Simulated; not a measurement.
# Single-point calculation of WS2

The run: single-point calculation of WS2 (Cm, 3 atoms in the cell). Method and program: DFT LDA, scalar-relativistic, plane waves, PAW, no spin polarisation.

The structure derives from a Materials Project entry. It belongs to a series of runs on one base structure; here: strain +0.1312 x Voigt [0, 0, 0, 1, 0, 0], atoms carried along. Figures and captions count atoms from 1; the log counts them from 0 in places.

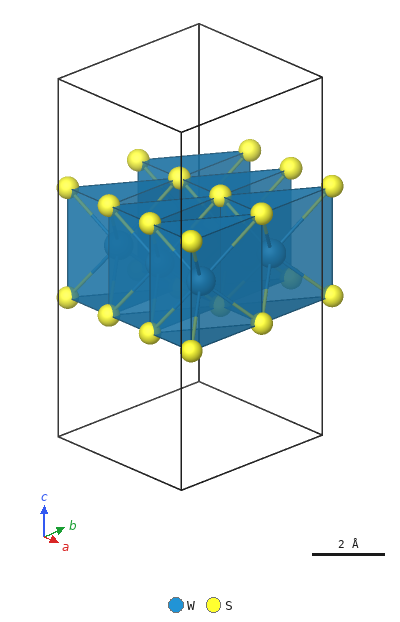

Fig. 1: The input geometry (polyhedral view of the 3 × 2 repeat of the cell, with the vacuum cut short, seen slightly off an axis; polyhedra are completed across the faces of the cell).

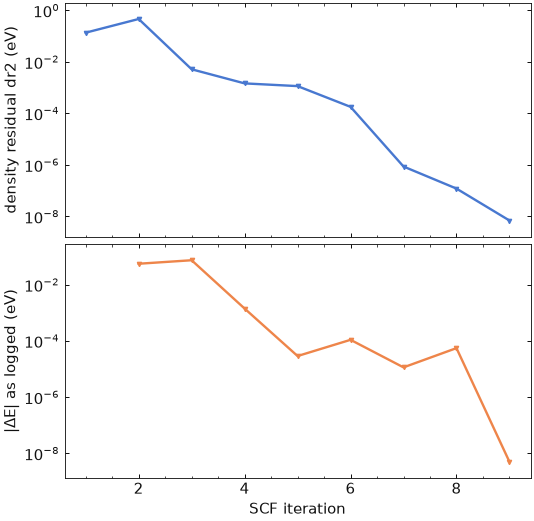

Fig. 2: Convergence of the self-consistent field: density residual dr2 and size of the energy change against the SCF iteration. The residual comes down, with one marked jump up, by a factor of about 3, at step 2.

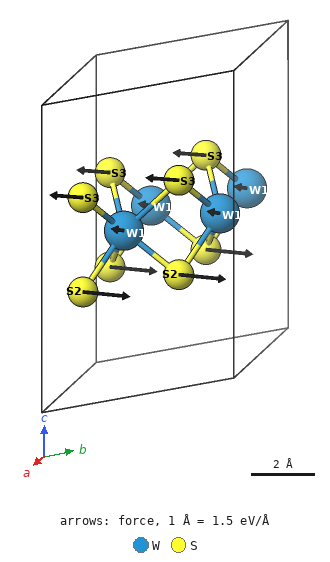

Fig. 3: Forces on the atoms as black arrows (ball-and-stick view of the 2 × 2 repeat of the cell, with the vacuum cut short, seen slightly off an axis; atoms are numbered from 1 in the order of the input). The largest act on S2 (2.37 eV/Å); S3 (1.69 eV/Å). The geometry is not a stationary point of this energy.

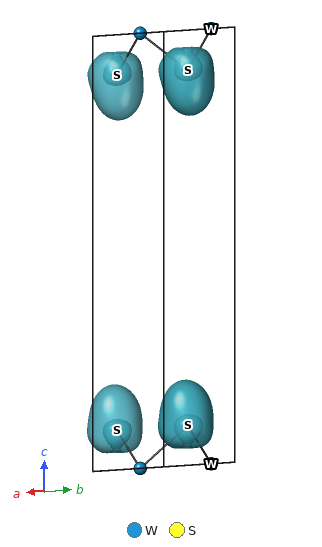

Fig. 4: Isosurface of the electron localisation function at 0.7 (cyan), seen along [110]. Only the valence region is drawn (cores and ρ < 0.01 e/Å³ removed). Sticks mark near contacts. The outline is the cell set on symmetry axes. Values along some short contacts: W–S (2.25 Å): the ELF is about 0.50 at the midpoint. W–S (2.33 Å): the ELF is about 0.50 at the midpoint. In a PAW calculation such maps are meaningful between the atoms, not at the nuclei.

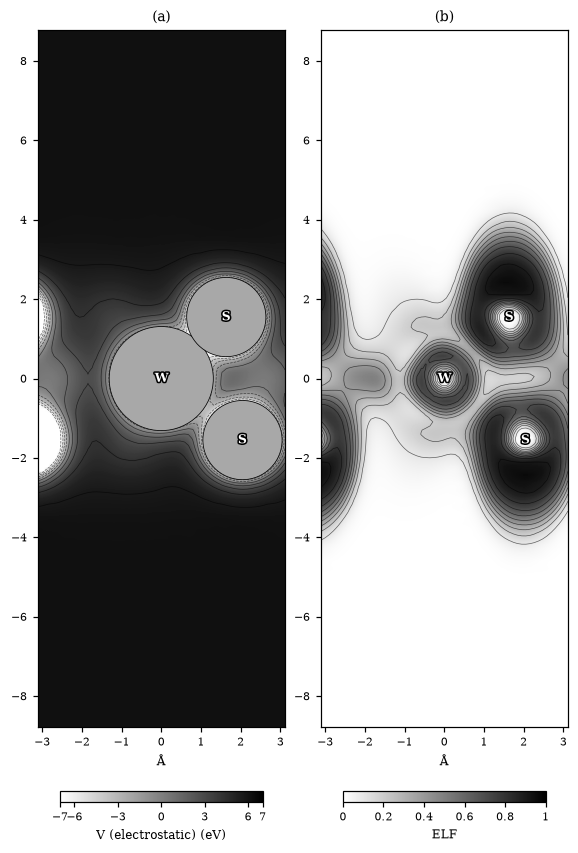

Fig. 5: (a) electrostatic potential (local pseudopotential plus Hartree) felt by an electron; (b) electron localisation function on the (010) plane of the conventional cell. Grey discs, where drawn, cover atomic cores. W–S (2.25 Å): the ELF is about 0.50 at the midpoint. W–S (2.57 Å): the ELF is about 0.45 at the midpoint. The strong features right at W lie inside the PAW spheres (semicore, d or f shells) and say nothing about bonding. Outside the cores the potential energy rises away from the atoms and is highest about 2.7 Å from the nearest atoms; outside the discs it spans about 12 eV, and its zero is arbitrary.

These pictures come from the run below.

The input:
```yaml
crystal:
  lattice:
    - [3.1835163552, 0.0, 0.0]
    - [-1.5917581776, 2.7570060369, 0.180859596]
    - [0.0, 1.1119579096, 16.95057789]
  atoms:
    - { symbol: W, position: [0.3333333333, 0.6666666667, 0.0] }
    - { symbol: S, position: [0.6666666667, 0.3333333333, 0.90799949] }
    - { symbol: S, position: [0.6666666667, 0.3333333333, 0.09200051] }
basis:
  ecutwfc: 420
kpoints:
  mp_grid: { grid: [12, 12, 2] }
hamiltonian:
  xc: lda
scf:
  occupations: { method: gaussian, width: 0.05 }
output:
  forces: true
  stress: true
  eigenvalues: true
  write_density: true
  write_potential: true
  elf: true
  volumetric_format: npy
```

Command:
```bash
dft run input.yaml --threads 1 --pin off --max-ram 2560MiB --backend cpu --events-out ev --progress --plain --runs-dir out
```

What the program printed:
```
Engine: dft, x86_64-unknown-linux-gnu
Pseudopotentials: kind: paw
Pseudopotential: W, paw, valence charge 14, recommended cutoff 420 eV (normal), W.paw
Pseudopotential: S, paw, valence charge 6, recommended cutoff 420 eV (normal), S.paw
Functional definition: SPW92
  exchange = slater_x
  correlation = pw_c
Crystal: 3 atoms, lattice volume = 148.135 Å³
Basis set: ecut = 420 eV, 2931 PW (Γ)
Bands: 17, of which v1, the nominal top of the filled ones, is band 13 counted from 1 (12 counted from 0)
Symmetry: 2 space group operations
Space group: Cm (ITA 8), of the structure as read, at distance tolerance 5.3e-5 Å
k-points: 86 of 288 (time reversal used)
Non-local potential: W, projectors of the file, l = 0: 3, l = 1: 2, l = 2: 2, l = 3: 1
Non-local potential: S, projectors of the file, l = 0: 2, l = 1: 2, l = 2: 2
PAW form: soft (Blöchl's): semilocal exchange-correlation on the pseudo side does not see the compensation charge
PAW frozen core: W, regenerated for the run's functional, and the local potential with it (the file was generated under x = pbe(κ = 0.804, μ = 0.2195149727645171), c = pbe(β = 0.06672455060314922))
PAW frozen core: S, regenerated for the run's functional, and the local potential with it (the file was generated under x = pbe(κ = 0.804, μ = 0.2195149727645171), c = pbe(β = 0.06672455060314922))
PAW one-centre angular grid: W, 590 points (default); XC on 64 Gauss nodes
PAW one-centre angular grid: S, 110 points (default); XC on 64 Gauss nodes
Initial density: superposition of atomic densities (neutral atoms: chi_scale 0, normalization atom), corrected by the library's trained network
Initial wavefunctions: pseudopotential atomic-orbital guess
Functional: x = slater, c = lda
SCF iter   1: F=—  HF=-11871.149007 eV  |F-HF|=—  |Δ(HF+E_count)|=         —  Δρ=6.33e-3  dr2=1.34e-1  ethr=1.77e-3  ⟨swp⟩=9.5  Hψ=10699  notcnv=0
preconditioner: auto → none  [insulator: Δε(μ)=1.474 eV  Ē_g=8.557 eV  σ=0.050 eV  W_gap=1.00  n_scr=10 (ndim 8)  ℏωp=12.9 eV  f_vac=0.609  D(μ)=0.00/eV (n_scr^D=0)  ε∞_Penn≈3.3]
SCF iter   2: F=—  HF=-11871.204083 eV  |F-HF|=—  |Δ(HF+E_count)|=   5.51e-2  Δρ=9.10e-3  dr2=4.55e-1  ethr=5.14e-4  ⟨swp⟩=3.5  Hψ=3790  notcnv=0  recentre
SCF iter   3: F=—  HF=-11871.130711 eV  |F-HF|=—  |Δ(HF+E_count)|=   7.34e-2  Δρ=2.40e-3  dr2=5.08e-3  ethr=5.14e-4  ⟨swp⟩=3.0  Hψ=2723  notcnv=0
SCF iter   4: F=—  HF=-11871.132110 eV  |F-HF|=—  |Δ(HF+E_count)|=   1.40e-3  Δρ=4.40e-4  dr2=1.44e-3  ethr=1.95e-5  ⟨swp⟩=2.4  Hψ=2609  notcnv=0
SCF iter   5: F=—  HF=-11871.132082 eV  |F-HF|=—  |Δ(HF+E_count)|=   2.86e-5  Δρ=3.11e-4  dr2=1.13e-3  ethr=5.54e-6  ⟨swp⟩=2.2  Hψ=1957  notcnv=0
SCF iter   6: F=—  HF=-11871.131973 eV  |F-HF|=—  |Δ(HF+E_count)|=   1.08e-4  Δρ=1.43e-4  dr2=1.77e-4  ethr=4.36e-6  ⟨swp⟩=1.0  Hψ=1464  notcnv=0
SCF iter   7: F=—  HF=-11871.131962 eV  |F-HF|=—  |Δ(HF+E_count)|=   1.13e-5  Δρ=2.75e-5  dr2=8.55e-7  ethr=6.81e-7  ⟨swp⟩=2.0  Hψ=1695  notcnv=0
SCF iter   8: F=—  HF=-11871.131908 eV  |F-HF|=—  |Δ(HF+E_count)|=   5.47e-5  Δρ=9.71e-6  dr2=1.19e-7  ethr=3.29e-9  ⟨swp⟩=3.3  Hψ=3122  notcnv=0
SCF iter   9: F=-11871.131908 eV  HF=-11871.131908 eV  |F-HF|=3.42e-9  |Δ(HF+E_count)|=   4.94e-9  Δρ=2.14e-6  dr2=6.87e-9  ethr=3.85e-10  ⟨swp⟩=14.1  Hψ=13674  notcnv=0
SCF 1 converged in 9 iterations: F = -11871.131908 eV  dr2 = 6.87e-9
  greatest PAW one-centre occupation: 1.000 electrons in one spin orbital (limit 2), on the W atom at site 0 (counted from 0), in its partial waves of l = 0
WARN: The output density's exchange-correlation potential varies sharply where the density is thin. Do not read a vacuum level from v_tot or v_xc, or from such a field of the output density. On a cell that repeats whose density bears no net charge and no dipole along the vacuum's axis use v_es (v_loc + v_h of the components); under efield.dipole_correction with no amplitude use v_es + v_field, which holds any external_charges[].barrier, or the levels of the report's work_function block, which leave it out; under a non-zero efield.amplitude the vacuum is tilted and has no level; on a cell that repeats and bears such a dipole with no correction it is tilted too, and efield.dipole_correction with no amplitude gives each side of its ramp a level where efield: is served; in a cell that repeats whose density bears a net charge (total_charge, or a fill off its count) it is curved and has none; of a slab under crystal.periodic whose density bears no net charge use v_es, which has a level on each side, short of where the two are joined; of another it falls or rises all the way out and has none; of a slab beside external_charges read slab_vacuum_level instead, which it has where they leave it neutral. The grid or the basis barely resolves most such structure, and the values can differ between equally converged runs; as a rule a tighter scf.convergence.dr2_threshold does not remove it. Where the density itself ripples (under the LDA too) a higher basis.ecutwfc lessens it. The files hold the spikes' plane waves up to the density's cutoff. Files: v_tot_of_output_density and the like, and their columns of v_z.tsv (output.write_potential); v_xc_of_output_density and the like, and their columns of v_comp_z.tsv (output.write_potential_components). Measured: with its Gaussian average of σ = 0.25 Å subtracted twice, the exchange-correlation potential is over 0.1 eV at 69 of the grid points where the equally averaged density (valence and model cores) is under 1e-3 e/Å³, and 0.185 eV at the most among them, at an averaged density of 3.4e-5 e/Å³. The input density's (outcome.potential() and, of a run that writes arrays, v_tot and v_xc) is over 0.1 eV, so measured, at 69 points of its own thin density, 0.186 eV at the most. See output.write_potential in the manual, Limitations
SCF converged after 9 iterations
Free energy (F): -11871.131908 eV
Harris-Foulkes:  -11871.131908 eV  (|F-HF|=3.42e-9)
Internal energy: -11871.131908 eV  (E = F + TS)
E sigma→0 (E₀):  -11871.131908 eV
Fermi energy:    0.972108 eV
--- Per-component energies (eV) ---
  E_band       = -471.916031
  E_kinetic    = 668.068993
  E_local      = -12313.613279  (includes V_loc(G=0)·N_el)
  E_nonlocal   = 65.396128
  E_hartree    = 5832.680941
  E_xc         = -458.470536
  E_vxc        = -415.569432  (∫ρ·V_xc dr)
  E_paw        = -9447.437808  (= ΣΔE_a)
  E_vpaw       = -141.559793  (= ΣTr[D̂ρ^β])
  E_aug_tail   = -0.000054  (compensation charges beyond the density's cutoff)
  E_ewald      = 3781.654159
  E_core_change = 0.589548  (= ΣΔE_core)
  E_smearing   = -0.000000  (= −TS)
  E_closure    = -0.000000  (closes the sum)
  Σ components = -11871.131908   (vs F -11871.131908, Δ=0.00e0)
--- Forces (eV/Å), atoms counted from 1 ---
  atom   1  W      0.00000000    -0.67554353     0.09894703
  atom   2  S      0.00000000     2.35782224    -0.21659535
  atom   3  S      0.00000000    -1.68228947     0.11763852
  max |Σ_I F_I| component: 1.08e-5 eV/Å
--- Stress (GPa, compression-positive) ---
       -1.693066       0.000000       0.000000
        0.000000      -0.837066      -6.839799
        0.000000      -6.839798       0.112726
  P = ⅓ Tr σ = -0.8058 GPa (-8.058 kbar)
--- Band table (eV; the first three rows and the last of 86) ---
  k-point 0: bands = ["-73.8378", "-38.1349", "-37.9832", "-37.9684", "-14.6856", "-12.9597", "-6.2723", "-3.1396", "-2.9421", "-1.8782", "-1.6501", "-1.6138", "0.1837", "2.4278", "2.6124", "3.3330", "3.5323"]
  k-point 1: bands = ["-73.8378", "-38.1349", "-37.9832", "-37.9684", "-14.6856", "-12.9597", "-6.2723", "-3.1396", "-2.9421", "-1.8782", "-1.6501", "-1.6138", "0.1837", "2.4278", "2.6124", "3.3329", "3.5323"]
  k-point 2: bands = ["-73.8367", "-38.1310", "-38.0058", "-37.9736", "-14.5713", "-12.9202", "-6.1378", "-3.3850", "-2.8535", "-2.3524", "-1.7927", "-1.3997", "0.1259", "2.3360", "2.6483", "3.1588", "3.5976"]
  k-point 85: bands = ["-73.8210", "-38.2441", "-38.1273", "-38.0692", "-12.5747", "-12.2503", "-5.6956", "-5.2682", "-4.0909", "-3.4333", "-3.2089", "-1.8983", "-0.3802", "2.4971", "3.0666", "3.4803", "4.9883"]
```

Summary:

```tsv
quantity	value
outcome	converged
space group (tolerance 0.01 Å)	Cm (8)
electrons treated	26
free energy	−11871.1319 eV
Fermi energy	0.972 eV
gap on the k-point mesh	1.58 eV
pressure	−0.81 GPa
largest force (length of the vector)	2.368 eV/Å
hardware	1 thread of Intel Xeon @ 2.70GHz, 189 GiB of memory available, shared host
wall time	29 s
peak memory	0.48 GiB
```

The program warns: the exchange-correlation potential is rough where the density is thin. Spin–orbit coupling is left out, which matters for W.
